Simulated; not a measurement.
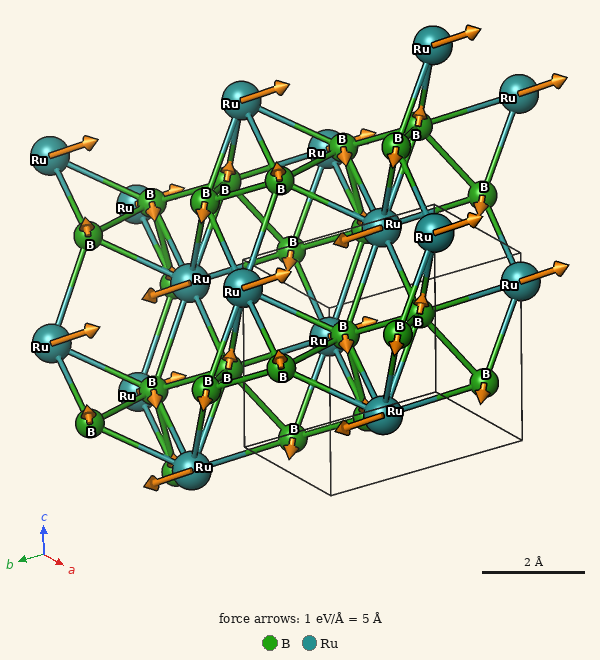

A changed version of crystalline B2Ru (built on the B2Ru-type type), with the computed forces as orange arrows. Besides, the cell is strained by +1.0 % along [0 1 1], −1.0 % along [0 1 −1], none along the third axis (volume 0.0 %). Style: ball-and-stick. Shown: the cell of the calculation, repeated 1 × 2 × 2 with one cell outlined, from a free direction.

These are results of an electronic-structure code, DFT PBE, spin-orbit coupling, plane waves, PAW, not measurements. Settings: plane-wave cutoff 420 eV; k-point mesh 10 × 6 × 8; occupations gaussian; smearing width 0.05 eV; spin-orbit.

### How do the forces relate to the distortion?

The atoms keep their fractional coordinates. No relaxation follows. The energy rises by 3.0 meV per atom. The pressure goes from 0.0 to 0.1 GPa. The principal stresses (compression positive) are 5.6 GPa along [0 1 −1], 0.1 GPa along a, −5.2 GPa along [0 1 1]. The largest forces, 0.24 eV/Å, act on 2 Ru atoms of the calculation's cell. Some distances before and after: B–Ru 2.279 → 2.263 to 2.296 Å, B–Ru 2.163 → 2.146 to 2.179 Å, B–Ru 2.194 → 2.182 to 2.205 Å, B–B 1.883 → 1.878 to 1.889 Å. The space group (tolerance 0.01 Å) goes from Pmmn (No. 59) to P2_1/m (No. 11).

Wall-clock times with 6 atoms in the input: PBE single point with spin-orbit coupling, 26 s; PBE fixed-volume relaxation with spin-orbit coupling, 50 s. They ran on 4 threads of Arm Neoverse V2. Each time covers all that its run computed. The hosts were shared, and the program was a development build.
